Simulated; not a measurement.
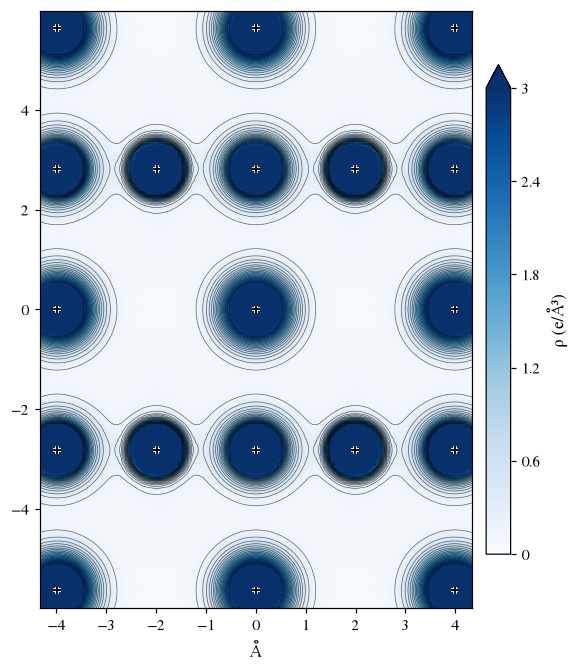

The valence pseudo-density on a plane through atoms (crosses mark nuclei in the plane).

Theory: Kohn-Sham DFT of a periodic cell, PBEsol, built-in PAW.

Candidates:
A. YTe, a = 6.08 Å, b = 6.08 Å, c = 6.08 Å, α = 90.00°, β = 90.00°, γ = 90.00°. Space group Fm-3m.
B. TiNCl, a = 3.23 Å, b = 3.92 Å, c = 8.22 Å, α = 90.00°, β = 90.00°, γ = 90.00°. Space group Pmmn.
C. KMgF₃, a = 3.99 Å, b = 3.99 Å, c = 3.99 Å, α = 90.00°, β = 90.00°, γ = 90.00°. Space group Pm-3m.

### Which system is this?

Candidate C: KMgF₃ on the (101̄) plane of the conventional cell, which holds K, Mg and F. Mg–F (1.99 Å): ρ at the midpoint is about 0.35 e/Å³. K–F (2.82 Å): ρ is about 0.09 e/Å³ halfway.

Time and hardware: 3 timed runs behind this (inputs of 2 to 6 atoms) took 0.73 to 79 s of wall time each, on 1 to 2 threads of various Arm Neoverse and Intel Xeon processors. The hosts were shared, and the program was a development build.
